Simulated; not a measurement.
## Elastic-constant calculation of Ta$_{2}$N (part 1 of 2)

The run: elastic-constant calculation of Ta$_{2}$N (P-31m, 9 atoms in the cell). Method and program: DFT LDA, scalar-relativistic, plane waves, PAW, no spin polarisation.

The structure derives from a Materials Project entry. It belongs to a series of runs on one base structure; here: elastic constants, atoms clamped.

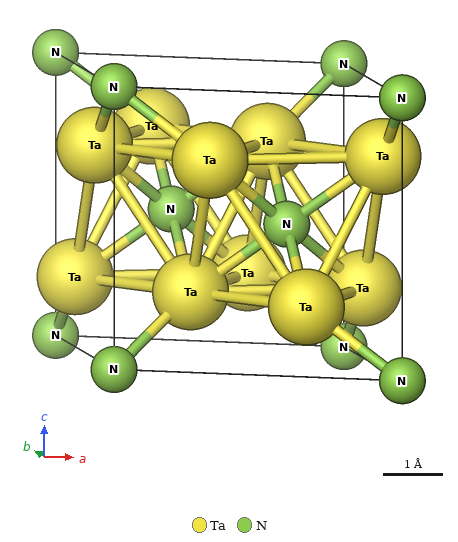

The structure (ball-and-stick view of the cell of the calculation, seen slightly off an axis). An atom can appear more than once, as a periodic image.

## Key numbers

- outcome: converged
- space group (tolerance 0.01 Å): P-31m (162)
- electrons treated: 93
- free energy: −59227.2443 eV
- Fermi energy: 20.280 eV
- gap on the k-point mesh: none (metallic)
- pressure: 0.00 GPa
- bulk modulus (Hill): 318.7 GPa
- shear modulus (Hill): 173.4 GPa
- largest force (length of the vector): 0.001 eV/Å
- elastic stability: stable
- hardware: 2 threads of Intel Xeon (Sapphire Rapids), 192 GiB of memory available, shared host
- wall time: 8.8 min (CPU time 17 min)
- peak memory: 2.8 GiB

Results are sensitive to the k-point mesh. Spin–orbit coupling is left out, which matters for Ta. The cell holds an odd number of electrons but the run has no spin polarisation.

## Input
```yaml
crystal:
  lattice:
    - [5.2289405949, 0.0, 0.0]
    - [-2.6144702974, 4.5283953901, 0.0]
    - [0.0, 0.0, 4.8859305182]
  atoms:
    - { symbol: Ta, position: [0.6669978863, 0.6669978863, 0.7525760539] }
    - { symbol: Ta, position: [0.0, 0.3330021137, 0.7525760539] }
    - { symbol: Ta, position: [0.3330021137, 0.0, 0.7525760539] }
    - { symbol: Ta, position: [0.3330021137, 0.3330021137, 0.2474239461] }
    - { symbol: Ta, position: [0.0, 0.6669978863, 0.2474239461] }
    - { symbol: Ta, position: [0.6669978863, 0.0, 0.2474239461] }
    - { symbol: "N", position: [0.6666666667, 0.3333333333, 0.5] }
    - { symbol: "N", position: [0.3333333333, 0.6666666667, 0.5] }
    - { symbol: "N", position: [0.0, 0.0, 0.0] }
basis:
  ecutwfc: 420
kpoints:
  mp_grid: { grid: [12, 12, 8] }
hamiltonian:
  xc: lda
scf:
  occupations: { method: fermi_dirac, width: 0.15 }
output:
  forces: true
  stress: true
  eigenvalues: true
elastic:
  mode: clamped_ion
  amplitude: 0.005
  stencil: two_point
```

Launched with:
```bash
dft run input.yaml --threads 2 --pin off --max-ram 6144MiB --backend cpu --events-out ev --progress --plain --runs-dir out
```

## The program's output
```
band count auto-derived: 61 (N_el = 93.0; filled up to band 47; 56 by the electrons, moments and atoms)
Engine: dft, x86_64-unknown-linux-gnu
Pseudopotentials: kind: paw
Pseudopotential: Ta, paw, valence charge 13, recommended cutoff 420 eV (normal), Ta.paw
Pseudopotential: N, paw, valence charge 5, recommended cutoff 420 eV (normal), N.paw
Functional definition: SPW92
  exchange = slater_x
  correlation = pw_c
Crystal: 9 atoms, lattice volume = 115.693 Å³
Basis set: ecut = 420 eV, 2255 PW (Γ)
Bands: 61, of which v1, the nominal top of the filled ones, is band 47 counted from 1 (46 counted from 0)
Symmetry: 12 space group operations
Space group: P-31m (ITA 162), of the structure as read, at distance tolerance 4.9e-5 Å
k-points: 131 of 1152
Non-local potential: Ta, projectors of the file, l = 0: 3, l = 1: 2, l = 2: 2, l = 3: 1
Non-local potential: N, projectors of the file, l = 0: 2, l = 1: 2, l = 2: 1
PAW form: soft (Blöchl's): semilocal exchange-correlation on the pseudo side does not see the compensation charge
PAW frozen core: Ta, regenerated for the run's functional, and the local potential with it (the file was generated under x = pbe(κ = 0.804, μ = 0.2195149727645171), c = pbe(β = 0.06672455060314922))
PAW frozen core: N, regenerated for the run's functional, and the local potential with it (the file was generated under x = pbe(κ = 0.804, μ = 0.2195149727645171), c = pbe(β = 0.06672455060314922))
PAW one-centre angular grid: Ta, 590 points (default); XC on 64 Gauss nodes
PAW one-centre angular grid: N, 110 points (default); XC on 64 Gauss nodes
Initial density: superposition of atomic densities (neutral atoms: chi_scale 0, normalization atom), corrected by the library's trained network
Initial wavefunctions: pseudopotential atomic-orbital guess
Functional: x = slater, c = lda
SCF iter   1: F=—  HF=-59227.270804 eV  |F-HF|=—  |Δ(HF+E_count)|=         —  Δρ=9.65e-3  dr2=1.02e-1  ethr=1.77e-3  ⟨swp⟩=5.0  Hψ=30181  notcnv=0
preconditioner: auto → Kerker (q_TF=auto, 2.631 Å⁻¹)  [metal: Δε(μ)=0.010 eV  Ē_g=8.813 eV  σ=0.150 eV  W_gap=0.02  n_scr=28 (ndim 8)  ℏωp=23.2 eV  f_vac=0.000  D(μ)=3.23/eV (n_scr^D=20)]
SCF iter   2: F=—  HF=-59227.252318 eV  |F-HF|=—  |Δ(HF+E_count)|=   1.85e-2  Δρ=5.06e-3  dr2=2.94e-2  ethr=1.10e-4  ⟨swp⟩=1.3  Hψ=9352  notcnv=0
SCF iter   3: F=—  HF=-59227.245970 eV  |F-HF|=—  |Δ(HF+E_count)|=   6.35e-3  Δρ=2.02e-3  dr2=5.89e-3  ethr=3.16e-5  ⟨swp⟩=2.0  Hψ=8861  notcnv=0
SCF iter   4: F=—  HF=-59227.244322 eV  |F-HF|=—  |Δ(HF+E_count)|=   1.65e-3  Δρ=3.82e-4  dr2=2.07e-4  ethr=6.33e-6  ⟨swp⟩=2.0  Hψ=10752  notcnv=0
SCF iter   5: F=—  HF=-59227.244275 eV  |F-HF|=—  |Δ(HF+E_count)|=   4.72e-5  Δρ=1.24e-4  dr2=1.56e-5  ethr=2.23e-7  ⟨swp⟩=2.0  Hψ=10847  notcnv=0
SCF iter   6: F=—  HF=-59227.244274 eV  |F-HF|=—  |Δ(HF+E_count)|=   1.34e-6  Δρ=3.51e-5  dr2=1.31e-6  ethr=1.68e-8  ⟨swp⟩=2.0  Hψ=10819  notcnv=0
SCF iter   7: F=—  HF=-59227.244272 eV  |F-HF|=—  |Δ(HF+E_count)|=   1.35e-6  Δρ=6.39e-6  dr2=4.86e-8  ethr=1.41e-9  ⟨swp⟩=2.0  Hψ=10900  notcnv=0
SCF iter   8: F=—  HF=-59227.244272 eV  |F-HF|=—  |Δ(HF+E_count)|=   1.47e-8  Δρ=1.28e-6  dr2=1.65e-9  ethr=5.23e-11  ⟨swp⟩=2.0  Hψ=10449  notcnv=0
SCF iter   9: F=—  HF=-59227.244272 eV  |F-HF|=—  |Δ(HF+E_count)|=  3.78e-10  Δρ=1.63e-7  dr2=5.68e-11  ethr=1.78e-12  ⟨swp⟩=2.0  Hψ=10858  notcnv=0
SCF iter  10: F=—  HF=-59227.244272 eV  |F-HF|=—  |Δ(HF+E_count)|=  1.46e-11  Δρ=2.77e-8  dr2=1.64e-12  ethr=6.10e-14 (applied; sched 1.00e-12)  ⟨swp⟩=2.1  Hψ=11246  notcnv=0  defer=1
SCF iter  11: F=—  HF=-59227.244272 eV  |F-HF|=—  |Δ(HF+E_count)|=  7.28e-12  Δρ=9.20e-9  dr2=1.11e-13  ethr=1.76e-15 (applied; sched 1.00e-12)  ⟨swp⟩=2.3  Hψ=12228  notcnv=0  defer=1
SCF iter  12: F=-59227.244272 eV  HF=-59227.244272 eV  |F-HF|=2.18e-11  |Δ(HF+E_count)|=    0.00e0  Δρ=3.13e-9  dr2=1.21e-14  ethr=1.00e-12  ⟨swp⟩=4.3  Hψ=24075  notcnv=0
SCF 1 converged in 12 iterations: F = -59227.244272 eV  dr2 = 1.21e-14
  greatest PAW one-centre occupation: 1.000 electrons in one spin orbital (limit 2), on the Ta atom at site 5 (counted from 0), in its partial waves of l = 0
Crystal: 9 atoms, lattice volume = 115.114 Å³
Basis set: ecut = 420 eV, 2247 PW (Γ)
Symmetry: 4 space group operations
k-points: 320 of 1152
Initial density: handed on by an earlier stage of this run
Initial wavefunctions: those handed on with the density
iter 1 solved again at ethr=9.09e-7 eV; its pass at ethr=3.10e-3 eV (dr2=8.45e-4 eV) is discarded
SCF iter   1: F=—  HF=-59227.239776 eV  |F-HF|=—  |Δ(HF+E_count)|=         —  Δρ=9.93e-4  dr2=9.74e-4  ethr=9.09e-7  ⟨swp⟩=3.0  Hψ=91179  notcnv=0  defer=2
preconditioner: auto → Kerker (q_TF=auto, 2.633 Å⁻¹)  [metal: Δε(μ)=0.007 eV  Ē_g=8.893 eV  σ=0.150 eV  W_gap=0.01  n_scr=28 (ndim 8)  ℏωp=23.2 eV  f_vac=0.000  D(μ)=3.21/eV (n_scr^D=20)]
SCF iter   2: F=—  HF=-59227.239539 eV  |F-HF|=—  |Δ(HF+E_count)|=   2.37e-4  Δρ=4.54e-4  dr2=2.15e-4  ethr=9.09e-7  ⟨swp⟩=2.0  Hψ=23771  notcnv=0  defer=2
SCF iter   3: F=—  HF=-59227.239468 eV  |F-HF|=—  |Δ(HF+E_count)|=   7.08e-5  Δρ=1.60e-4  dr2=3.17e-5  ethr=2.31e-7  ⟨swp⟩=2.5  Hψ=26308  notcnv=0  defer=2
SCF iter   4: F=—  HF=-59227.239458 eV  |F-HF|=—  |Δ(HF+E_count)|=   9.69e-6  Δρ=2.86e-5  dr2=6.67e-7  ethr=3.41e-8  ⟨swp⟩=2.0  Hψ=26521  notcnv=0  defer=2
SCF iter   5: F=—  HF=-59227.239458 eV  |F-HF|=—  |Δ(HF+E_count)|=   5.71e-9  Δρ=6.44e-6  dr2=3.40e-8  ethr=7.18e-10  ⟨swp⟩=2.0  Hψ=26701  notcnv=0  defer=2
SCF iter   6: F=—  HF=-59227.239458 eV  |F-HF|=—  |Δ(HF+E_count)|=   8.86e-9  Δρ=1.73e-6  dr2=4.79e-9  ethr=3.66e-11  ⟨swp⟩=2.0  Hψ=27384  notcnv=0  defer=2
SCF iter   7: F=—  HF=-59227.239458 eV  |F-HF|=—  |Δ(HF+E_count)|=  8.22e-10  Δρ=4.01e-7  dr2=3.64e-10  ethr=5.15e-12  ⟨swp⟩=2.0  Hψ=26019  notcnv=0  defer=2
SCF iter   8: F=—  HF=-59227.239458 eV  |F-HF|=—  |Δ(HF+E_count)|=  7.28e-11  Δρ=7.62e-8  dr2=1.50e-11  ethr=3.91e-13 (applied; sched 1.00e-12)  ⟨swp⟩=2.0  Hψ=25792  notcnv=0  defer=2
SCF iter   9: F=—  HF=-59227.239458 eV  |F-HF|=—  |Δ(HF+E_count)|=    0.00e0  Δρ=1.52e-8  dr2=5.18e-13  ethr=1.61e-14 (applied; sched 1.00e-12)  ⟨swp⟩=2.0  Hψ=26734  notcnv=0  defer=2
SCF iter  10: F=-59227.239458 eV  HF=-59227.239458 eV  |F-HF|=2.18e-11  |Δ(HF+E_count)|=  7.28e-12  Δρ=3.93e-9  dr2=2.30e-14  ethr=1.00e-12  ⟨swp⟩=4.1  Hψ=58957  notcnv=0
SCF 2 converged in 10 iterations: F = -59227.239458 eV  dr2 = 2.30e-14
Crystal: 9 atoms, lattice volume = 116.271 Å³
Basis set: ecut = 420 eV, 2263 PW (Γ)
iter 1 solved again at ethr=1.51e-9 eV; its pass at ethr=3.10e-3 eV (dr2=1.40e-6 eV) is discarded
SCF iter   1: F=—  HF=-59227.239535 eV  |F-HF|=—  |Δ(HF+E_count)|=         —  Δρ=1.90e-4  dr2=1.46e-6  ethr=1.51e-9  ⟨swp⟩=3.0  Hψ=92615  notcnv=0  defer=2
preconditioner: auto → Kerker (q_TF=auto, 2.629 Å⁻¹)  [metal: Δε(μ)=0.007 eV  Ē_g=8.819 eV  σ=0.150 eV  W_gap=0.01  n_scr=28 (ndim 8)  ℏωp=23.1 eV  f_vac=0.000  D(μ)=3.23/eV (n_scr^D=20)]
SCF iter   2: F=—  HF=-59227.239547 eV  |F-HF|=—  |Δ(HF+E_count)|=   1.21e-5  Δρ=9.65e-5  dr2=3.54e-7  ethr=1.51e-9  ⟨swp⟩=1.2  Hψ=19589  notcnv=0  defer=2
SCF iter   3: F=—  HF=-59227.239551 eV  |F-HF|=—  |Δ(HF+E_count)|=   4.17e-6  Δρ=9.95e-6  dr2=5.38e-8  ethr=3.81e-10  ⟨swp⟩=2.0  Hψ=22626  notcnv=0  defer=2
SCF iter   4: F=—  HF=-59227.239551 eV  |F-HF|=—  |Δ(HF+E_count)|=   1.24e-8  Δρ=2.69e-6  dr2=3.34e-9  ethr=5.78e-11  ⟨swp⟩=2.0  Hψ=26335  notcnv=0  defer=2
SCF iter   5: F=—  HF=-59227.239551 eV  |F-HF|=—  |Δ(HF+E_count)|=   1.38e-9  Δρ=4.49e-7  dr2=2.20e-10  ethr=3.59e-12  ⟨swp⟩=2.0  Hψ=26592  notcnv=0  defer=2
SCF iter   6: F=—  HF=-59227.239551 eV  |F-HF|=—  |Δ(HF+E_count)|=  7.28e-11  Δρ=8.99e-8  dr2=7.30e-12  ethr=2.36e-13 (applied; sched 1.00e-12)  ⟨swp⟩=2.0  Hψ=26664  notcnv=0  defer=2
SCF iter   7: F=—  HF=-59227.239551 eV  |F-HF|=—  |Δ(HF+E_count)|=  2.18e-11  Δρ=1.86e-8  dr2=6.10e-13  ethr=7.85e-15 (applied; sched 1.00e-12)  ⟨swp⟩=2.0  Hψ=27775  notcnv=0  defer=2
SCF iter   8: F=-59227.239551 eV  HF=-59227.239551 eV  |F-HF|=1.46e-11  |Δ(HF+E_count)|=  7.28e-12  Δρ=4.53e-9  dr2=3.58e-14  ethr=1.00e-12  ⟨swp⟩=4.0  Hψ=58354  notcnv=0
SCF 3 converged in 8 iterations: F = -59227.239551 eV  dr2 = 3.58e-14
  greatest PAW one-centre occupation: 1.000 electrons in one spin orbital (limit 2), on the Ta atom at site 4 (counted from 0), in its partial waves of l = 0
iter 1 solved again at ethr=6.21e-7 eV; its pass at ethr=3.10e-3 eV (dr2=5.77e-4 eV) is discarded
SCF iter   1: F=—  HF=-59227.239757 eV  |F-HF|=—  |Δ(HF+E_count)|=         —  Δρ=7.91e-4  dr2=6.69e-4  ethr=6.21e-7  ⟨swp⟩=3.1  Hψ=39292  notcnv=0  defer=1
preconditioner: auto → Kerker (q_TF=auto, 2.633 Å⁻¹)  [metal: Δε(μ)=0.026 eV  Ē_g=8.892 eV  σ=0.150 eV  W_gap=0.04  n_scr=28 (ndim 8)  ℏωp=23.2 eV  f_vac=0.000  D(μ)=3.19/eV (n_scr^D=20)]
SCF iter   2: F=—  HF=-59227.239599 eV  |F-HF|=—  |Δ(HF+E_count)|=   1.58e-4  Δρ=3.89e-4  dr2=1.82e-4  ethr=6.21e-7  ⟨swp⟩=2.0  Hψ=9474  notcnv=0  defer=1
SCF iter   3: F=—  HF=-59227.239537 eV  |F-HF|=—  |Δ(HF+E_count)|=   6.16e-5  Δρ=1.37e-4  dr2=2.29e-5  ethr=1.96e-7  ⟨swp⟩=2.2  Hψ=9518  notcnv=0  defer=1
SCF iter   4: F=—  HF=-59227.239532 eV  |F-HF|=—  |Δ(HF+E_count)|=   4.96e-6  Δρ=2.68e-5  dr2=5.71e-7  ethr=2.47e-8  ⟨swp⟩=2.0  Hψ=10951  notcnv=0  defer=1
SCF iter   5: F=—  HF=-59227.239533 eV  |F-HF|=—  |Δ(HF+E_count)|=   8.83e-7  Δρ=6.80e-6  dr2=4.33e-8  ethr=6.14e-10  ⟨swp⟩=2.3  Hψ=12373  notcnv=0  defer=1
SCF iter   6: F=—  HF=-59227.239533 eV  |F-HF|=—  |Δ(HF+E_count)|=   9.50e-9  Δρ=1.68e-6  dr2=2.60e-9  ethr=4.66e-11  ⟨swp⟩=2.0  Hψ=10914  notcnv=0  defer=1
SCF iter   7: F=—  HF=-59227.239533 eV  |F-HF|=—  |Δ(HF+E_count)|=  4.29e-10  Δρ=3.13e-7  dr2=1.48e-10  ethr=2.79e-12  ⟨swp⟩=2.0  Hψ=11091  notcnv=0  defer=1
SCF iter   8: F=—  HF=-59227.239533 eV  |F-HF|=—  |Δ(HF+E_count)|=  1.46e-11  Δρ=4.97e-8  dr2=3.87e-12  ethr=1.59e-13 (applied; sched 1.00e-12)  ⟨swp⟩=2.0  Hψ=10701  notcnv=0  defer=1
SCF iter   9: F=-59227.239533 eV  HF=-59227.239533 eV  |F-HF|=1.46e-11  |Δ(HF+E_count)|=    0.00e0  Δρ=7.74e-9  dr2=9.54e-14  ethr=1.00e-12  ⟨swp⟩=3.0  Hψ=31332  notcnv=0
SCF 4 converged in 9 iterations: F = -59227.239533 eV  dr2 = 9.54e-14
iter 1 solved again at ethr=9.29e-10 eV; its pass at ethr=3.10e-3 eV (dr2=8.64e-7 eV) is discarded
SCF iter   1: F=—  HF=-59227.239664 eV  |F-HF|=—  |Δ(HF+E_count)|=         —  Δρ=1.61e-4  dr2=9.19e-7  ethr=9.29e-10  ⟨swp⟩=3.0  Hψ=38201  notcnv=0  defer=1
preconditioner: auto → Kerker (q_TF=auto, 2.629 Å⁻¹)  [metal: Δε(μ)=0.010 eV  Ē_g=8.819 eV  σ=0.150 eV  W_gap=0.02  n_scr=28 (ndim 8)  ℏωp=23.1 eV  f_vac=0.000  D(μ)=3.24/eV (n_scr^D=20)]
SCF iter   2: F=—  HF=-59227.239674 eV  |F-HF|=—  |Δ(HF+E_count)|=   9.55e-6  Δρ=8.16e-5  dr2=2.20e-7  ethr=9.29e-10  ⟨swp⟩=1.3  Hψ=8039  notcnv=0  defer=1
SCF iter   3: F=—  HF=-59227.239677 eV  |F-HF|=—  |Δ(HF+E_count)|=   3.31e-6  Δρ=7.08e-6  dr2=3.26e-8  ethr=2.36e-10  ⟨swp⟩=2.0  Hψ=8875  notcnv=0  defer=1
SCF iter   4: F=—  HF=-59227.239677 eV  |F-HF|=—  |Δ(HF+E_count)|=   7.57e-9  Δρ=1.77e-6  dr2=3.07e-9  ethr=3.51e-11  ⟨swp⟩=2.0  Hψ=10700  notcnv=0  defer=1
SCF iter   5: F=—  HF=-59227.239677 eV  |F-HF|=—  |Δ(HF+E_count)|=  1.96e-10  Δρ=3.85e-7  dr2=2.84e-10  ethr=3.30e-12  ⟨swp⟩=2.0  Hψ=10715  notcnv=0  defer=1
SCF iter   6: F=—  HF=-59227.239677 eV  |F-HF|=—  |Δ(HF+E_count)|=  7.28e-11  Δρ=9.42e-8  dr2=1.12e-11  ethr=3.05e-13 (applied; sched 1.00e-12)  ⟨swp⟩=2.0  Hψ=11267  notcnv=0  defer=1
SCF iter   7: F=—  HF=-59227.239677 eV  |F-HF|=—  |Δ(HF+E_count)|=    0.00e0  Δρ=3.50e-8  dr2=1.46e-12  ethr=1.20e-14 (applied; sched 1.00e-12)  ⟨swp⟩=2.0  Hψ=11085  notcnv=0  defer=1
SCF iter   8: F=-59227.239677 eV  HF=-59227.239677 eV  |F-HF|=2.18e-11  |Δ(HF+E_count)|=    0.00e0  Δρ=5.04e-9  dr2=3.72e-14  ethr=1.00e-12  ⟨swp⟩=3.0  Hψ=28782  notcnv=0
SCF 5 converged in 8 iterations: F = -59227.239677 eV  dr2 = 3.72e-14
Crystal: 9 atoms, lattice volume = 115.692 Å³
Basis set: ecut = 420 eV, 2257 PW (Γ)
Symmetry: 2 space group operations
k-points: 580 of 1152
iter 1 solved again at ethr=2.32e-7 eV; its pass at ethr=3.10e-3 eV (dr2=2.16e-4 eV) is discarded
```
